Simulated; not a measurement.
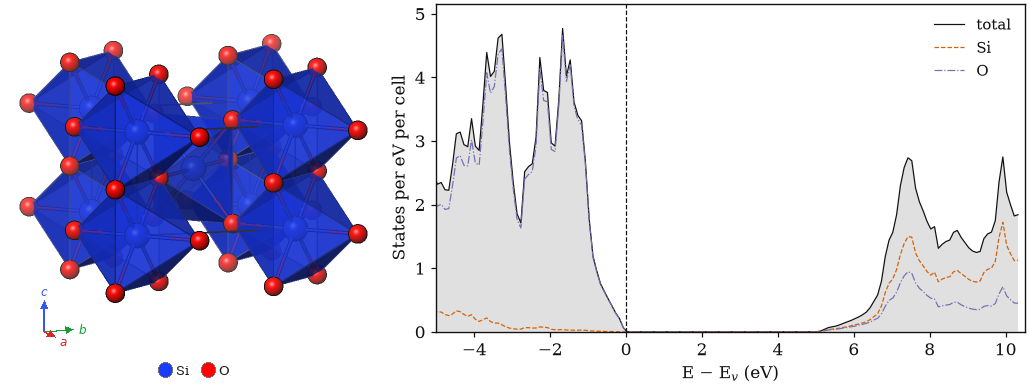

Density of states, beside the structure. Energies are counted from the top of the valence band. The partial curves are projected on Löwdin-orthogonalised atomic shells.

System: rutile-type SiO₂, space group P4_2/mnm (No. 136), 6 atoms in the cell.

Space group P4_2/mnm (No. 136). a = 4.233 Å, b = 4.233 Å, c = 2.693 Å, α = 90.00°, β = 90.00°, γ = 90.00°
```csv
atom,site,symmetry,x,y,z
Si,2a,m.mm,0.0000,0.0000,0.0000
O,4f,m.2m,0.8068,0.1932,0.5000
```

Method: LDA, built-in PAW, no spin polarisation, no spin-orbit coupling, 6×6×10 k mesh in the self-consistent step, 420 eV cutoff.

**Metal or insulator, going by the density of states?**

There is a gap; over the k points computed it is 5.01 eV.

**Which states form the top of the valence band?**

By projected weight, the top eV of the valence band is O almost alone.

The density of states comes from the program's own step for it, whose mesh and broadening can differ from those of the self-consistent step. The PAW data sets were made with another functional. LDA, GGA and most meta-GGA functionals understate gaps. The cell is at −14 GPa in this functional. The usual form of SiO2 is α-quartz.

Cost: the run behind this (6 atoms in its input) took 8.6 s (wall time) on 2 threads of Intel Xeon Platinum 8488C (Sapphire Rapids), with a peak memory of 0.4 GiB. Command: `dft run input.yaml --threads 2 --pin off --max-ram 5632MiB --backend cpu --events-out ev --progress --plain --runs-dir out`. The host was shared, so the time is rough. The program was a development build.
